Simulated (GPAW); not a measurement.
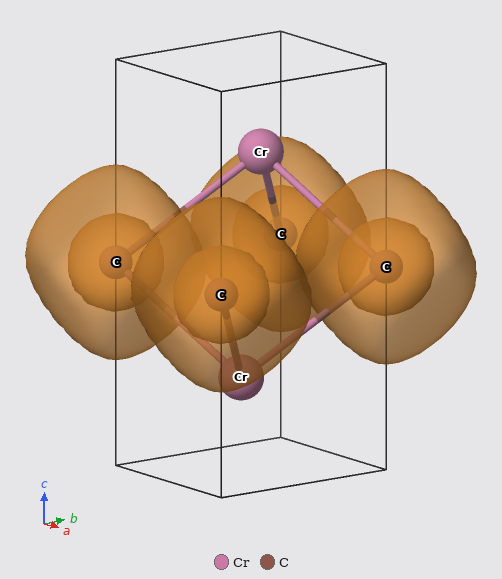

Figure. Cr₂C. Isosurface of the ELF at 0.6 (orange), seen slightly off an axis. Only the valence region is drawn (cores and ρ < 0.01 e/Å³ removed). Sticks mark near contacts.

Space group P-3m1; a structure from a database of computed crystals, not necessarily the ambient phase; spin-polarised.

Method: Kohn-Sham DFT of a periodic cell, PBEsol, PAW data sets made by gpaw-setup for the functional in GPAW.

In a PAW calculation such maps are meaningful between the atoms, not at the nuclei.

Question: What do the ELF domains correspond to?

Answer: The ELF exceeds this value in one region wrapped around C (its valence shell), counted in one cell of 3 atoms. Regions shared between cells count once.

Values along the shortest contacts:
Cr–C (1.95 Å): the ELF peaks at about 0.75 in the valence shell of C, 0.6 Å from its nucleus, and is about 0.30 at the midpoint.

Cost: the PBEsol single point behind this (3 atoms in its input) needed 41 s on one thread of AMD EPYC 9R45 (Zen 5). The host was shared with other jobs.
